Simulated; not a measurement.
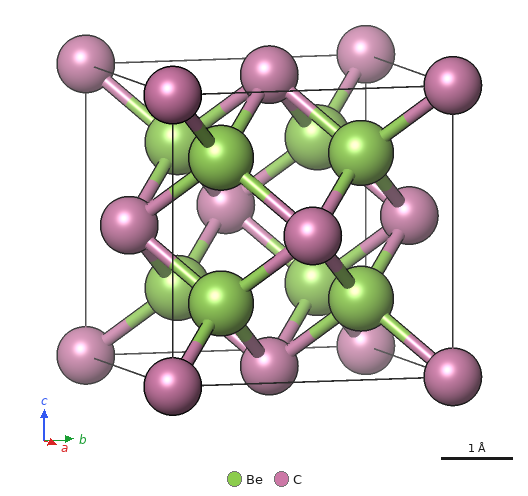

View slightly off an axis, drawn as a ball-and-stick model. The box is the conventional unit cell; atoms on or close to its faces, edges and corners are drawn wherever they repeat.

Size of the cell: a = 4.155 Å, b = 4.155 Å, c = 4.155 Å, α = 90.00°, β = 90.00°, γ = 90.00°.

> Find the formula by counting the atoms in the cell.

Be2C. The cell holds 8 Be, 4 C, counting shared atoms by their share.

> What is Be bonded to?

Each Be has four C in a tetrahedral arrangement at about 1.8 Å. Not all metal-metal contacts are counted.

> Describe the connectivity.

The bonds build a three-dimensional framework.

Its origin is a structure listed in the Materials Project. Earlier steps of the study may have refined or changed the cell and positions. It was run through an electronic-structure code as a DFT input.

At this level of theory the cell isn't at rest (compressed, at 29 GPa), so its distances can differ from those at equilibrium, the more so the softer the solid.

Run time: the PBE single point behind this (3 atoms in its input) took 1.2 s of wall time on one thread (processor not recorded). Launch command: `dft run input.yaml --threads 1 --pin off --max-ram 1331MiB --backend cpu --events-out ev --progress --plain --runs-dir out`. The program was a development build.
